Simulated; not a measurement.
## Electronic structure of MnI$_{2}$ in real space

Input

```
crystal:
  lattice:
    - [4.2417425086, 0.0, 0.0]
    - [-2.1208712543, 3.6734567687, 0.0]
    - [0.0, 0.0, 7.2710665326]
  atoms:
    - { symbol: Mn, position: [0.0, 0.0, 0.0], spin: 5.03 }
    - { symbol: I, position: [0.3333333333, 0.6666666667, 0.2282658223] }
    - { symbol: I, position: [0.6666666667, 0.3333333333, 0.7717341777] }
basis:
  ecutwfc: 500
kpoints:
  mp_grid: { grid: [6, 6, 4] }
hamiltonian:
  xc: r2scan
scf:
  occupations: { method: gaussian, width: 0.02 }
output:
  forces: true
  stress: true
  eigenvalues: true
  populations: true
  write_density: true
  write_potential: true
  elf: true
  volumetric_format: npy
magnetization:
  spin_polarized: true
relax:
  adjacent_minimum: "off"
  f_tol: 0.008
  max_steps: 40
```

Launched as:

```sh
dft run input.yaml --threads 1 --pin off --max-ram 2560MiB --backend cpu --events-out ev --progress --plain --runs-dir out
```

Below, planes, directions and counts refer to the conventional cell (a = 4.24 Å, b = 4.24 Å, c = 7.27 Å, α = 90.00°, β = 90.00°, γ = 120.00°).

The fields are those of the run's last geometry, not of the input's.

Space group P-3m1; changed on purpose from its base cell (equal strain along all axes, cell held, atoms relaxed: +2.0 %); spin-polarised.

All numbers below come from DFT r2SCAN, scalar-relativistic, plane waves, PAW.

In a PAW calculation such maps are meaningful between the atoms, not at the nuclei.

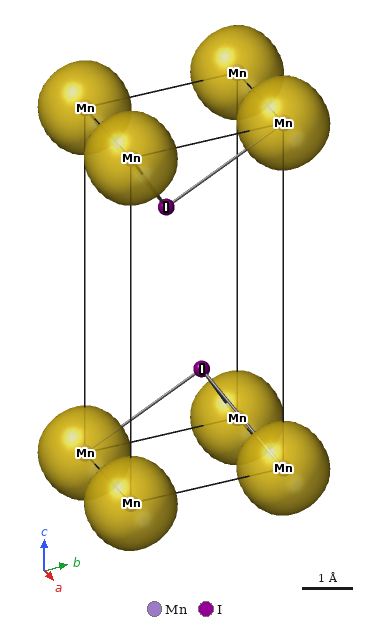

Figure 1. Isosurface of the spin density at +0.2 e/Å³ (yellow), seen slightly off an axis. Sticks mark near contacts.

**Describe the spin distribution.**

The largest spin moments sit on Mn: +4.6 μB in one cell of 3 atoms, with smaller moments on other sites: I (up to +0.08 μB): parallel main moments, as the calculation's own cell holds one site of this kind. The cell of the calculation (3 atoms) carries 5.0 μB of net spin moment.

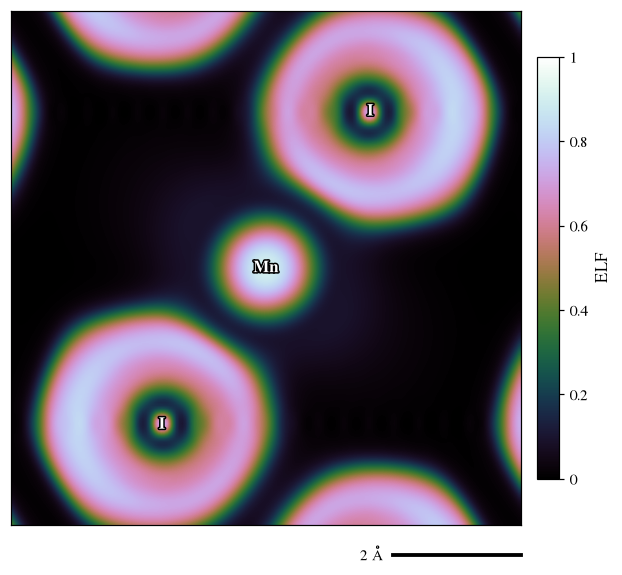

Figure 2. Electron localisation function on the (110) plane of the conventional cell.

**Interpret the plot.**

The section cuts through Mn and I sites. Mn–I (2.94 Å): the ELF peaks at about 0.75 in the valence shell of I, 1.3 Å from its nucleus, and is about 0.60 at the midpoint. The features right at Mn lie inside the PAW spheres, where the map follows smoothed inner orbitals and isn't to be read closely.

**Does the calculation give a band gap?**

It is gapped, with a Kohn–Sham gap of 2.3 eV at the computed k-points (the band edges may lie off the mesh, which would make the gap smaller).

Cost: the r2SCAN relaxation behind this (3 atoms in its input) needed 1.9 min of wall time on one thread of Arm Neoverse V2, with a peak memory of 0.8 GiB. The host was shared, and the program was a development build.
